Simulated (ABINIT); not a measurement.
**W: geometry relaxation (part 3 of 3)**

W (Fm-3m, 1 atom in the cell); Kohn-Sham DFT of a periodic cell, LDA, spin-orbit coupling, HGH LDA, no spin polarisation (ABINIT 10.8.3); cutoff 299.33 eV, 8×8×8 k-mesh, fermi-dirac of 0.05 eV. The structure derives from an entry of the Crystallography Open Database.

Geometry of the input (Å; fractional positions):
```
0.0000  2.0300  2.0300
2.0300  0.0000  2.0300
2.0300  2.0300  0.0000
W  0.0000  0.0000  0.0000
```

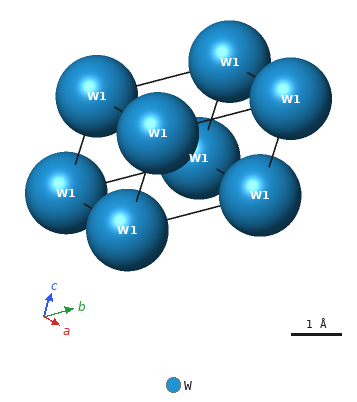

The geometry at step 4 of the log (spheres-only view of the cell of the calculation, seen slightly off an axis; atoms are numbered from 1 in the order of the input).

### The program's output, continued
```
--- !ResultsGS
iteration_state: {dtset: 1, itime: 6, icycle: 1, }
comment   : Summary of ground state results
lattice_vectors:
- [  0.0000000,   3.7592669,   3.7592669, ]
- [  3.7592669,   0.0000000,   3.7592669, ]
- [  3.7592669,   3.7592669,   0.0000000, ]
lattice_lengths: [   5.31641,    5.31641,    5.31641, ]
lattice_angles: [ 60.000,  60.000,  60.000, ] # degrees, (23, 13, 12)
lattice_volume:   1.0625258E+02
convergence: {deltae:  1.865E-14, res2:  5.662E-14, residm:  5.393E-10, diffor: null, }
etotal    :  -7.75315728E+00
entropy   :   0.00000000E+00
fermie    :   1.43189667E-01
cartesian_stress_tensor: # hartree/bohr^3
- [ -1.46644128E-05,   0.00000000E+00,   0.00000000E+00, ]
- [  0.00000000E+00,  -1.46644128E-05,   0.00000000E+00, ]
- [  0.00000000E+00,   0.00000000E+00,  -1.46644128E-05, ]
pressure_GPa:   4.3144E-01
xred      :
- [  0.0000E+00,   0.0000E+00,   0.0000E+00,  W]
cartesian_forces: # hartree/bohr
- [ -0.00000000E+00,  -0.00000000E+00,  -0.00000000E+00, ]
force_length_stats: {min:   0.00000000E+00, max:   0.00000000E+00, mean:   0.00000000E+00, }
...

 Integrated electronic density in atomic spheres:
 ------------------------------------------------
 Atom  Sphere_radius  Integrated_density
    1        2.00000          2.59168629

---OUTPUT-----------------------------------------------------------------------

 Cartesian coordinates (xcart) [bohr]
  0.00000000000000E+00  0.00000000000000E+00  0.00000000000000E+00
 Reduced coordinates (xred)
  0.00000000000000E+00  0.00000000000000E+00  0.00000000000000E+00
 Cartesian forces (fcart) [Ha/bohr]; max,rms= 0.00000E+00 0.00000E+00 (free atoms)
 -0.00000000000000E+00 -0.00000000000000E+00 -0.00000000000000E+00
 Gradient of E wrt nuclear positions in reduced coordinates (gred)
  0.00000000000000E+00  0.00000000000000E+00  0.00000000000000E+00
 Scale of Primitive Cell (acell) [bohr]
  5.31640624452568E+00  5.31640624452567E+00  5.31640624452567E+00
 Real space primitive translations (rprimd) [bohr]
  0.00000000000000E+00  3.75926690704661E+00  3.75926690704661E+00
  3.75926690704661E+00  0.00000000000000E+00  3.75926690704661E+00
  3.75926690704661E+00  3.75926690704661E+00  0.00000000000000E+00
 Unitary Cell Volume (ucvol) [Bohr^3]=  1.06252579073899E+02
 Angles (23,13,12)= [degrees]
  6.00000000000000E+01  6.00000000000000E+01  6.00000000000000E+01
 Lengths [Bohr]
  5.31640624452567E+00  5.31640624452567E+00  5.31640624452567E+00
 Stress tensor in cartesian coordinates (strten) [Ha/bohr^3]
 -1.46644127971135E-05  0.00000000000000E+00  0.00000000000000E+00
  0.00000000000000E+00 -1.46644127971274E-05  0.00000000000000E+00
  0.00000000000000E+00  0.00000000000000E+00 -1.46644127971308E-05
 Total energy (etotal) [Ha]= -7.75315728416140E+00

 Difference of energy with previous step (new-old):
           Absolute (Ha)=-4.60318E-05
           Relative     =-5.93719E-06

--- Iteration: ( 7/50) Internal Cycle: (1/1)
--------------------------------------------------------------------------------

---SELF-CONSISTENT-FIELD CONVERGENCE--------------------------------------------

--- !BeginCycle
iteration_state: {dtset: 1, itime: 7, icycle: 1, }
solver: {iscf: 7, nstep: 80, nline: 4, wfoptalg: 0, }
tolerances: {tolvrs: 1.00E-12, }
...

     iter   Etot(hartree)      deltaE(h)  residm     vres2
 ETOT  1  -7.7531579647831    -7.753E+00 3.441E-08 6.166E-06
 ETOT  2  -7.7531579684759    -3.693E-09 9.685E-11 6.719E-08
 ETOT  3  -7.7531579685066    -3.074E-11 6.292E-11 9.013E-10
 ETOT  4  -7.7531579685071    -4.459E-13 1.625E-11 1.726E-13

 At SCF step    4       vres2   =  1.73E-13 < tolvrs=  1.00E-12 =>converged.

 Cartesian components of stress tensor (hartree/bohr^3)
  sigma(1 1)=  6.18713599E-07  sigma(3 2)=  0.00000000E+00
  sigma(2 2)=  6.18713599E-07  sigma(3 1)=  0.00000000E+00
  sigma(3 3)=  6.18713599E-07  sigma(2 1)=  0.00000000E+00

--- !ResultsGS
iteration_state: {dtset: 1, itime: 7, icycle: 1, }
comment   : Summary of ground state results
lattice_vectors:
- [  0.0000000,   3.7604034,   3.7604034, ]
- [  3.7604034,   0.0000000,   3.7604034, ]
- [  3.7604034,   3.7604034,   0.0000000, ]
lattice_lengths: [   5.31801,    5.31801,    5.31801, ]
lattice_angles: [ 60.000,  60.000,  60.000, ] # degrees, (23, 13, 12)
lattice_volume:   1.0634897E+02
convergence: {deltae: -4.459E-13, res2:  1.726E-13, residm:  1.625E-11, diffor: null, }
etotal    :  -7.75315797E+00
entropy   :   0.00000000E+00
fermie    :   1.42973067E-01
cartesian_stress_tensor: # hartree/bohr^3
- [  6.18713599E-07,   0.00000000E+00,   0.00000000E+00, ]
- [  0.00000000E+00,   6.18713599E-07,   0.00000000E+00, ]
- [  0.00000000E+00,   0.00000000E+00,   6.18713599E-07, ]
pressure_GPa:  -1.8203E-02
xred      :
- [  0.0000E+00,   0.0000E+00,   0.0000E+00,  W]
cartesian_forces: # hartree/bohr
- [ -0.00000000E+00,  -0.00000000E+00,  -0.00000000E+00, ]
force_length_stats: {min:   0.00000000E+00, max:   0.00000000E+00, mean:   0.00000000E+00, }
...

 Integrated electronic density in atomic spheres:
 ------------------------------------------------
 Atom  Sphere_radius  Integrated_density
    1        2.00000          2.59251910

---OUTPUT-----------------------------------------------------------------------

 Cartesian coordinates (xcart) [bohr]
  0.00000000000000E+00  0.00000000000000E+00  0.00000000000000E+00
 Reduced coordinates (xred)
  0.00000000000000E+00  0.00000000000000E+00  0.00000000000000E+00
 Cartesian forces (fcart) [Ha/bohr]; max,rms= 0.00000E+00 0.00000E+00 (free atoms)
 -0.00000000000000E+00 -0.00000000000000E+00 -0.00000000000000E+00
 Gradient of E wrt nuclear positions in reduced coordinates (gred)
  0.00000000000000E+00  0.00000000000000E+00  0.00000000000000E+00
 Scale of Primitive Cell (acell) [bohr]
  5.31801345870897E+00  5.31801345870897E+00  5.31801345870897E+00
 Real space primitive translations (rprimd) [bohr]
  0.00000000000000E+00  3.76040337909444E+00  3.76040337909444E+00
  3.76040337909444E+00  0.00000000000000E+00  3.76040337909444E+00
  3.76040337909444E+00  3.76040337909444E+00  0.00000000000000E+00
 Unitary Cell Volume (ucvol) [Bohr^3]=  1.06348972544688E+02
 Angles (23,13,12)= [degrees]
  6.00000000000000E+01  6.00000000000000E+01  6.00000000000000E+01
 Lengths [Bohr]
  5.31801345870897E+00  5.31801345870897E+00  5.31801345870897E+00
 Stress tensor in cartesian coordinates (strten) [Ha/bohr^3]
  6.18713599440796E-07  0.00000000000000E+00  0.00000000000000E+00
  0.00000000000000E+00  6.18713599440796E-07  0.00000000000000E+00
  0.00000000000000E+00  0.00000000000000E+00  6.18713599440796E-07
 Total energy (etotal) [Ha]= -7.75315796850709E+00

 Difference of energy with previous step (new-old):
           Absolute (Ha)=-6.84346E-07
           Relative     =-8.82667E-08

--- Iteration: ( 8/50) Internal Cycle: (1/1)
--------------------------------------------------------------------------------

---SELF-CONSISTENT-FIELD CONVERGENCE--------------------------------------------

--- !BeginCycle
iteration_state: {dtset: 1, itime: 8, icycle: 1, }
solver: {iscf: 7, nstep: 80, nline: 4, wfoptalg: 0, }
tolerances: {tolvrs: 1.00E-12, }
...

     iter   Etot(hartree)      deltaE(h)  residm     vres2
 ETOT  1  -7.7531579696733    -7.753E+00 4.692E-11 1.008E-08
 ETOT  2  -7.7531579696793    -6.011E-12 7.732E-14 1.103E-10
 ETOT  3  -7.7531579696794    -7.194E-14 3.162E-14 1.473E-12
 ETOT  4  -7.7531579696794     9.770E-15 1.768E-14 2.813E-16

 At SCF step    4       vres2   =  2.81E-16 < tolvrs=  1.00E-12 =>converged.

 Cartesian components of stress tensor (hartree/bohr^3)
  sigma(1 1)= -1.82933270E-08  sigma(3 2)=  0.00000000E+00
  sigma(2 2)= -1.82933270E-08  sigma(3 1)=  0.00000000E+00
  sigma(3 3)= -1.82933270E-08  sigma(2 1)=  0.00000000E+00

--- !ResultsGS
iteration_state: {dtset: 1, itime: 8, icycle: 1, }
comment   : Summary of ground state results
lattice_vectors:
- [  0.0000000,   3.7603573,   3.7603573, ]
- [  3.7603573,   0.0000000,   3.7603573, ]
- [  3.7603573,   3.7603573,   0.0000000, ]
lattice_lengths: [   5.31795,    5.31795,    5.31795, ]
lattice_angles: [ 60.000,  60.000,  60.000, ] # degrees, (23, 13, 12)
lattice_volume:   1.0634507E+02
convergence: {deltae:  9.770E-15, res2:  2.813E-16, residm:  1.768E-14, diffor: null, }
etotal    :  -7.75315797E+00
entropy   :   0.00000000E+00
fermie    :   1.42981842E-01
cartesian_stress_tensor: # hartree/bohr^3
- [ -1.82933270E-08,   0.00000000E+00,   0.00000000E+00, ]
- [  0.00000000E+00,  -1.82933270E-08,   0.00000000E+00, ]
- [  0.00000000E+00,   0.00000000E+00,  -1.82933270E-08, ]
pressure_GPa:   5.3821E-04
xred      :
- [  0.0000E+00,   0.0000E+00,   0.0000E+00,  W]
cartesian_forces: # hartree/bohr
- [ -0.00000000E+00,  -0.00000000E+00,  -0.00000000E+00, ]
force_length_stats: {min:   0.00000000E+00, max:   0.00000000E+00, mean:   0.00000000E+00, }
...

 Integrated electronic density in atomic spheres:
 ------------------------------------------------
 Atom  Sphere_radius  Integrated_density
    1        2.00000          2.59248536

---OUTPUT-----------------------------------------------------------------------

 Cartesian coordinates (xcart) [bohr]
  0.00000000000000E+00  0.00000000000000E+00  0.00000000000000E+00
 Reduced coordinates (xred)
  0.00000000000000E+00  0.00000000000000E+00  0.00000000000000E+00
 Cartesian forces (fcart) [Ha/bohr]; max,rms= 0.00000E+00 0.00000E+00 (free atoms)
 -0.00000000000000E+00 -0.00000000000000E+00 -0.00000000000000E+00
 Gradient of E wrt nuclear positions in reduced coordinates (gred)
  0.00000000000000E+00  0.00000000000000E+00  0.00000000000000E+00
 Scale of Primitive Cell (acell) [bohr]
  5.31794833650633E+00  5.31794833650633E+00  5.31794833650633E+00
 Real space primitive translations (rprimd) [bohr]
  0.00000000000000E+00  3.76035733074335E+00  3.76035733074335E+00
  3.76035733074335E+00  0.00000000000000E+00  3.76035733074335E+00
  3.76035733074335E+00  3.76035733074335E+00  0.00000000000000E+00
 Unitary Cell Volume (ucvol) [Bohr^3]=  1.06345065675374E+02
 Angles (23,13,12)= [degrees]
  6.00000000000000E+01  6.00000000000000E+01  6.00000000000000E+01
 Lengths [Bohr]
  5.31794833650633E+00  5.31794833650633E+00  5.31794833650633E+00
 Stress tensor in cartesian coordinates (strten) [Ha/bohr^3]
 -1.82933269747554E-08  0.00000000000000E+00  0.00000000000000E+00
  0.00000000000000E+00 -1.82933269816943E-08  0.00000000000000E+00
  0.00000000000000E+00  0.00000000000000E+00 -1.82933269816943E-08
 Total energy (etotal) [Ha]= -7.75315796967939E+00

 Difference of energy with previous step (new-old):
           Absolute (Ha)=-1.17230E-09
           Relative     =-1.51203E-10

 At Broyd/MD step   8, gradients are converged :
  max grad (force/stress) = 1.8293E-06 < tolmxf= 2.0000E-05 ha/bohr (free atoms)

================================================================================

 ----iterations are completed or convergence reached----

 Mean square residual over all n,k,spin=   10.552E-17; max=  17.677E-15
 reduced coordinates (array xred) for    1 atoms
       0.000000000000      0.000000000000      0.000000000000
 rms dE/dt=  0.0000E+00; max dE/dt=  0.0000E+00; dE/dt below (all hartree)
    1       0.000000000000      0.000000000000      0.000000000000

 cartesian coordinates (angstrom) at end:
    1      0.00000000000000     0.00000000000000     0.00000000000000

 cartesian forces (hartree/bohr) at end:
    1     -0.00000000000000    -0.00000000000000    -0.00000000000000
 frms,max,avg= 0.0000000E+00 0.0000000E+00   0.000E+00  0.000E+00  0.000E+00 h/b

 cartesian forces (eV/Angstrom) at end:
    1     -0.00000000000000    -0.00000000000000    -0.00000000000000
 frms,max,avg= 0.0000000E+00 0.0000000E+00   0.000E+00  0.000E+00  0.000E+00 e/A
 length scales=  5.317948336506  5.317948336506  5.317948336506 bohr
              =  2.814137066530  2.814137066530  2.814137066530 angstroms
 Fermi (or HOMO) energy (hartree) =   0.14298   Average Vxc (hartree)=  -0.42930
 Eigenvalues (hartree) for nkpt=  29  k points:
 kpt#   1, nband= 14, wtk=  0.00195, kpt=  0.0000  0.0000  0.0000 (reduced coord)
  -0.19719   -0.19719    0.11583    0.11583    0.11583    0.11583    0.13204    0.13204
   0.24810    0.24810    0.24810    0.24810    0.70058    0.70058
      occupation numbers for kpt#   1
   1.00000    1.00000    1.00000    1.00000    1.00000    1.00000    0.99741    0.99741
   0.00000    0.00000    0.00000    0.00000    0.00000    0.00000
 prteigrs : prtvol=0 or 1, do not print more k-points.

--- !EnergyTerms
iteration_state     : {dtset: 1, itime: 8, icycle: 1, }
comment             : Components of total free energy in Hartree
kinetic             :  6.35833901170930E+00
hartree             :  6.86976312996415E-02
xc                  : -2.03478465063474E+00
Ewald energy        : -1.09733610499371E+01
psp_core            :  2.44001968689024E+00
local_psp           : -4.27593137453625E-01
non_local_psp       : -3.18415298925063E+00
internal            : -7.75283549737688E+00
'-kT*entropy'       : -3.22472302509868E-04
total_energy        : -7.75315796967939E+00
total_energy_eV     : -2.10974176139052E+02
band_energy         :  2.27617552873534E-01
...

 Cartesian components of stress tensor (hartree/bohr^3)
  sigma(1 1)= -1.82933270E-08  sigma(3 2)=  0.00000000E+00
  sigma(2 2)= -1.82933270E-08  sigma(3 1)=  0.00000000E+00
  sigma(3 3)= -1.82933270E-08  sigma(2 1)=  0.00000000E+00

-Cartesian components of stress tensor (GPa)         [Pressure=  5.3821E-04 GPa]
- sigma(1 1)= -5.38208261E-04  sigma(3 2)=  0.00000000E+00
- sigma(2 2)= -5.38208261E-04  sigma(3 1)=  0.00000000E+00
- sigma(3 3)= -5.38208261E-04  sigma(2 1)=  0.00000000E+00

== END DATASET(S) ==============================================================
================================================================================

 -outvars: echo values of variables after computation  --------
            acell      5.3179483365E+00  5.3179483365E+00  5.3179483365E+00 Bohr
           etotal     -7.7531579697E+00
            fcart     -0.0000000000E+00 -0.0000000000E+00 -0.0000000000E+00
            rprim      0.0000000000E+00  7.0710678119E-01  7.0710678119E-01
                       7.0710678119E-01  0.0000000000E+00  7.0710678119E-01
                       7.0710678119E-01  7.0710678119E-01  0.0000000000E+00
           strten     -1.8293326975E-08 -1.8293326982E-08 -1.8293326982E-08
                       0.0000000000E+00  0.0000000000E+00  0.0000000000E+00
 Calculation completed.
```

### Trajectory as extended XYZ (Å, eV, eV/Å), 8 frames, from step=0 to step=7
```
1
Lattice="0.0000 2.0300 2.0300 2.0300 0.0000 2.0300 2.0300 2.0300 0.0000" Properties=species:S:1:pos:R:3:forces:R:3 step=0 energy=-210.91621
W     0.0000    0.0000    0.0000    0.0000   0.0000   0.0000
1
Lattice="0.0000 2.0022 2.0022 2.0022 0.0000 2.0022 2.0022 2.0022 0.0000" Properties=species:S:1:pos:R:3:forces:R:3 step=1 energy=-210.96642
W     0.0000    0.0000    0.0000    0.0000   0.0000   0.0000
1
Lattice="0.0000 1.9638 1.9638 1.9638 0.0000 1.9638 1.9638 1.9638 0.0000" Properties=species:S:1:pos:R:3:forces:R:3 step=2 energy=-210.94989
W     0.0000    0.0000    0.0000    0.0000   0.0000   0.0000
1
Lattice="0.0000 1.9969 1.9969 1.9969 0.0000 1.9969 1.9969 1.9969 0.0000" Properties=species:S:1:pos:R:3:forces:R:3 step=3 energy=-210.97162
W     0.0000    0.0000    0.0000    0.0000   0.0000   0.0000
1
Lattice="0.0000 1.9948 1.9948 1.9948 0.0000 1.9948 1.9948 1.9948 0.0000" Properties=species:S:1:pos:R:3:forces:R:3 step=4 energy=-210.97290
W     0.0000    0.0000    0.0000    0.0000   0.0000   0.0000
1
Lattice="0.0000 1.9893 1.9893 1.9893 0.0000 1.9893 1.9893 1.9893 0.0000" Properties=species:S:1:pos:R:3:forces:R:3 step=5 energy=-210.97416
W     0.0000    0.0000    0.0000    0.0000   0.0000   0.0000
1
Lattice="0.0000 1.9899 1.9899 1.9899 0.0000 1.9899 1.9899 1.9899 0.0000" Properties=species:S:1:pos:R:3:forces:R:3 step=6 energy=-210.97418
W     0.0000    0.0000    0.0000    0.0000   0.0000   0.0000
1
Lattice="0.0000 1.9899 1.9899 1.9899 0.0000 1.9899 1.9899 1.9899 0.0000" Properties=species:S:1:pos:R:3:forces:R:3 step=7 energy=-210.97418
W     0.0000    0.0000    0.0000    0.0000   0.0000   0.0000
```

### Results in brief

```tsv
quantity	value
outcome	converged
space group (tolerance 0.01 Å)	Fm-3m (225)
electrons treated	6
free energy	−210.9742 eV
Fermi energy	3.891 eV
gap on the k-point mesh	none (metallic)
pressure	0.00 GPa
final volume	15.76 Å³
largest force (length of the vector) at the end	under 0.001 eV/Å
final cell	a = 2.814 Å, b = 2.814 Å, c = 2.814 Å, α = 60.00°, β = 60.00°, γ = 60.00°
wall time	28 s
peak memory	0.05 GiB
```

Hardware: one thread of Arm Neoverse V1. The host was shared with other jobs.
